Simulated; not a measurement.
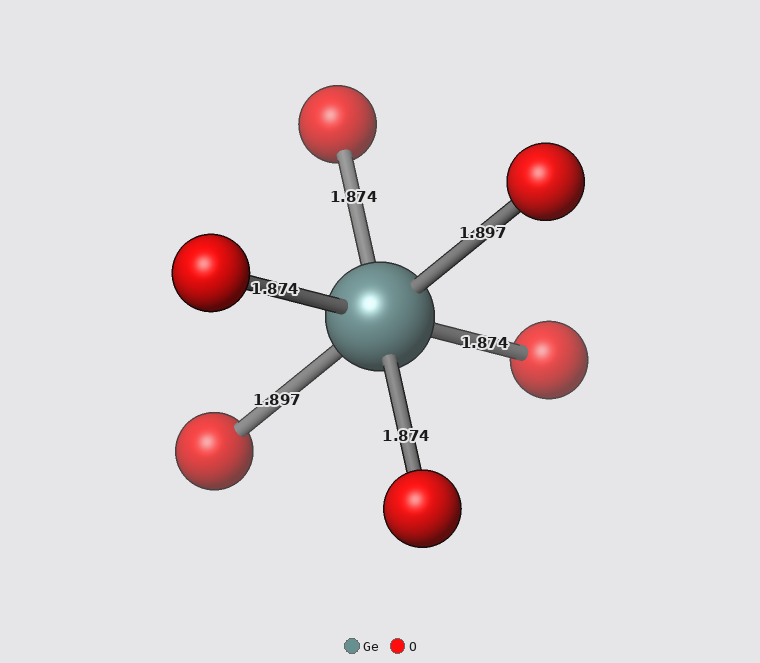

The surroundings of site Ge1 (at 0.000, 0.000, 0.000) in GeO₂ (P4_2/mnm, No. 136), with bond lengths in Å.

Origin of the cell: the end point of a relaxation in a fixed cell with DFT PBE, scalar-relativistic, plane waves, PAW.

```xyz
6
Lattice="4.3950 0.0000 0.0000 0.0000 4.3950 0.0000 0.0000 0.0000 2.8600" Properties=species:S:1:pos:R:3 pbc="T T T"
Ge    0.0000    0.0000    0.0000
Ge    2.1975    2.1975    1.4300
O     1.3414    1.3414    0.0000
O     0.8561    3.5389    1.4300
O     3.0536    3.0536    0.0000
O     3.5389    0.8561    1.4300
```

Bond valence s = exp((R0 − d)/b), R0 fitted to published crystal structures with b = 0.37 Å; R0 in Å: Ge4+–O 1.738.

Question: Calculate the bond-valence sum of Ge1 from the bonds drawn.

Answer: 4 × 0.692 + 2 × 0.651 = 4.07 v.u., against a formal valence of 4: a close match.

Question: And over the whole structure?

Answer:
| site | x, y, z | formal valence | bond-valence sum | difference |
| --- | --- | --- | --- | --- |
| Ge1 | 0.000, 0.000, 0.000 | +4 | 4.20 | 0.20 |
| O1 | 0.305, 0.305, 0.000 | −2 | 2.10 | 0.10 |

These sums include all anions within 5 Å. The global instability index (root mean square of the differences over all atoms) is 0.14 v.u.: moderate strain, common in real structures. Cells relaxed with PBE tend to have slightly long bonds, which would lower such sums; a cell held at other lengths needn't follow.

Timing: the PBE relaxation behind this (6 atoms in its input) took 4.6 s on 2 threads of Intel Xeon 6975P-C (Granite Rapids), with a peak memory of 0.45 GiB. Command: `dft run input.yaml --threads 2 --pin off --max-ram 6144MiB --backend cpu --events-out ev --progress --plain --runs-dir out`. The host was shared, and the program was a development build.
